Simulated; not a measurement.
System: MgO, space group Fm-3m (No. 225).

The given structure:
```yaml
crystal:
  lattice:
    - [0.00000, 2.10266, 2.10266]
    - [2.10266, 0.00000, 2.10266]
    - [2.10266, 2.10266, 0.00000]
  atoms:
    - { symbol: Mg, position: [0.00000, 0.00000, 0.00000] }
    - { symbol: O, position: [0.50000, 0.50000, 0.50000] }
```

How it was computed, with an electronic-structure code: optical phonons of an insulator on the approach to the zone centre along x, y and z with the field of polar modes, imaginary frequencies are negative; plane waves with PAW datasets. Level: PBEsol, no spin polarisation.

wave cutoff 420 eV; k mesh 10×10×10; occupations fixed; pressure 1 GPa.

Predict the polar optical modes, transverse and longitudinal, approaching the zone centre along x.

The transverse (TO, twofold) lines lie at 393.4 and the longitudinal (LO) ones at 697.2 cm⁻¹, the same along x, y and z by the cubic symmetry.

| at | frequency (cm⁻¹) | degeneracy | dipole strength ((D/Å)²/amu) |
| --- | --- | --- | --- |
| x | 393.4 | 2 | 18.7 |
| x | 697.2 | 1 | 9.35 |

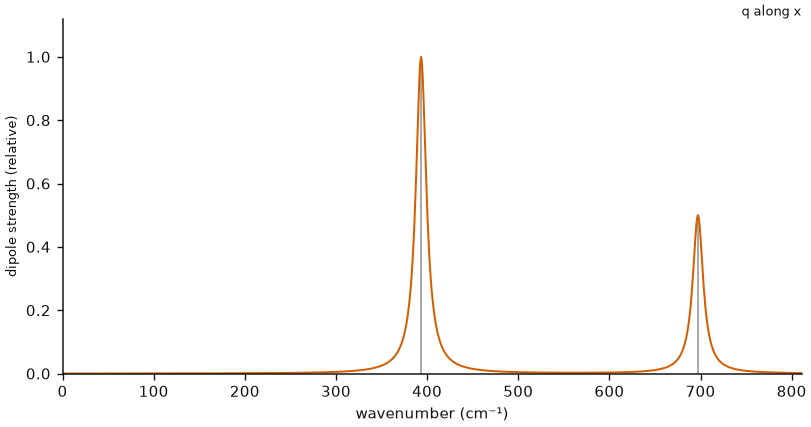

Lines are broadened by Lorentzians of 14 cm⁻¹ full width; the spectrum is scaled to its strongest line.

The PBEsol phonon run behind this took 17 s of wall time on one thread of Arm Neoverse N1, with a peak memory of 0.34 GiB. Launch command: `dft run input.yaml --threads 1 --pin off --max-ram 3072MiB --backend cpu --events-out ev --progress --plain --runs-dir out`. The host was shared with other jobs. The program was a development build.
